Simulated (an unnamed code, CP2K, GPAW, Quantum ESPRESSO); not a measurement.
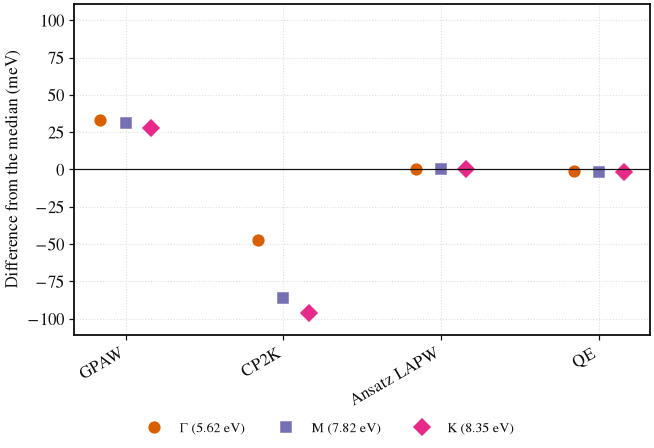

Lowest conduction level at each named k point, counted from the valence-band top at M, for SiO₂, space group P1, 9 atoms in the cell, atoms moved at random, drawn with an rms of 0.05 Å; a = 4.92 Å, b = 4.92 Å, c = 5.43 Å, α = 90.00°, β = 90.00°, γ = 120.00°. Four programs ran PBE (no spin polarisation, no spin-orbit coupling) on the same cell and 6×6×5 k mesh. The plot shows each result less the median of the plane-wave and all-electron runs, which the legend gives. In reduced coordinates of the cell that was run, M is (0.5, 0, 0) and K is (0.333, 0.333, 0). The cell is at 7 GPa in unnamed-code LAPW.

Question: How well do the programs agree?

Answer: The plane-wave and all-electron programs (unnamed-code LAPW, Quantum ESPRESSO and GPAW) agree within 34 meV at these points. CP2K departs by up to −96 meV (at K).

| program | kind | valence electrons | Γ (eV) | M (eV) | K (eV) |
| --- | --- | --- | --- | --- | --- |
| GPAW | plane waves | 48 | 5.652 | 7.849 | 8.378 |
| CP2K | local basis | 48 | 5.571 | 7.731 | 8.254 |
| unnamed-code LAPW | all-electron | – | 5.619 | 7.818 | 8.351 |
| Quantum ESPRESSO | plane waves | 48 | 5.618 | 7.816 | 8.349 |

Settings. GPAW PAW data sets (gpaw-data 1.2.1), 800 eV cutoff, Fermi-Dirac smearing of 0.05 eV (GPAW 26.7.0). POTENTIAL_UZH Si GTH-PBE-q4, O GTH-PBE-q6; TZVP-MOLOPT-PBE-GTH basis, Fermi-Dirac smearing of 0.05 eV (CP2K 2026.2). all-electron LAPW, Fermi-Dirac smearing of 0.05 eV (unnamed code). SSSP 1.3 efficiency PBE, 748 eV cutoff, Fermi-Dirac smearing of 0.05 eV (Quantum ESPRESSO).

LDA, GGA and most meta-GGA functionals understate gaps. The cell comes from a database of computed structures, and whether it is the stable form of this composition wasn't checked. CP2K: the basis of atomic orbitals isn't converged, which shifts gaps and empty levels.

Wall time with 9 atoms in the input: PBE single point in the unnamed code, 2.5 min on 8 threads. The hosts were shared with other jobs. The unnamed code was a development build. The version of Quantum ESPRESSO was 7.5.
